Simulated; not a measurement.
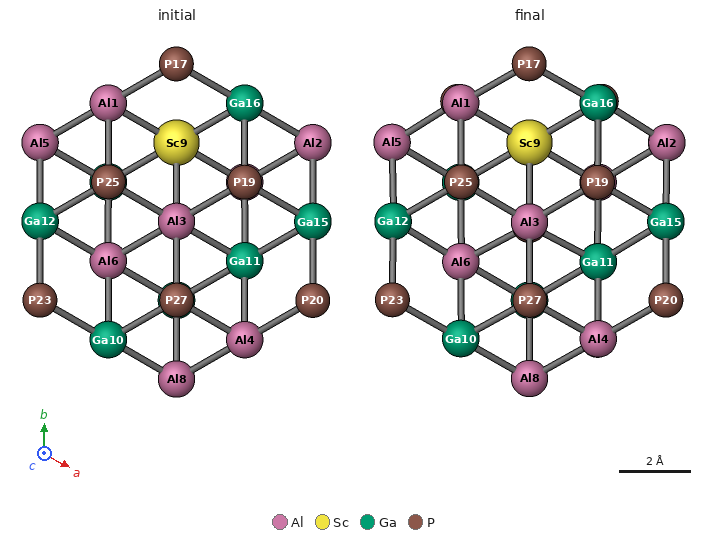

The structure of a defect cell of composition ScAl₈Ga₇P₁₆ (coarse preliminary run) before (left) and after (right) a relaxation, at one scale.

The picture is a ball-and-stick view of the atoms within 5.8 Å of the atom that moves most (axes of the cell of the calculation), seen along the c axis.

Case: Sc on a Ga site (a), charge +0, atoms relaxed at the host's cell.

Computed with DFT PBE, scalar-relativistic, plane waves, PAW. (plane-wave cutoff 420 eV; k-point mesh 1 × 1 × 1; occupations gaussian; smearing width 0.01 eV; no spin polarisation; atoms relaxed in a fixed cell; force threshold 0.025 eV/Å; at most 45 steps)

Q: Describe what moved and what it gained.

A: The largest moves, 0.12 Å, are those of P atoms. By element the largest moves are P 0.12 Å, Ga 0.03 Å, Al 0.03 Å. Sc stays in place. The cell stays as it was. Near-neighbour distances that change, for instance: P–Sc 2.388 → 2.508 Å, Al–P 2.381 → 2.364 Å, Ga–P 2.388 → 2.380 Å. Among the angles between lasting bonds that change: P–Ga–P 109.3° → 106.6°, P–Al–P 109.3° → 106.8°, Sc–P–Ga 109.3° → 106.9°. The energy falls by 0.335 eV per cell of the calculation in 2 geometry steps. Largest force component: 1.1 eV/Å at the start, 0.009 eV/Å at the end. Cost: 12 s on 4 threads of AMD EPYC 7R43 64-Core Processor (Zen 3), on a shared host, peak memory 0.79 GiB.
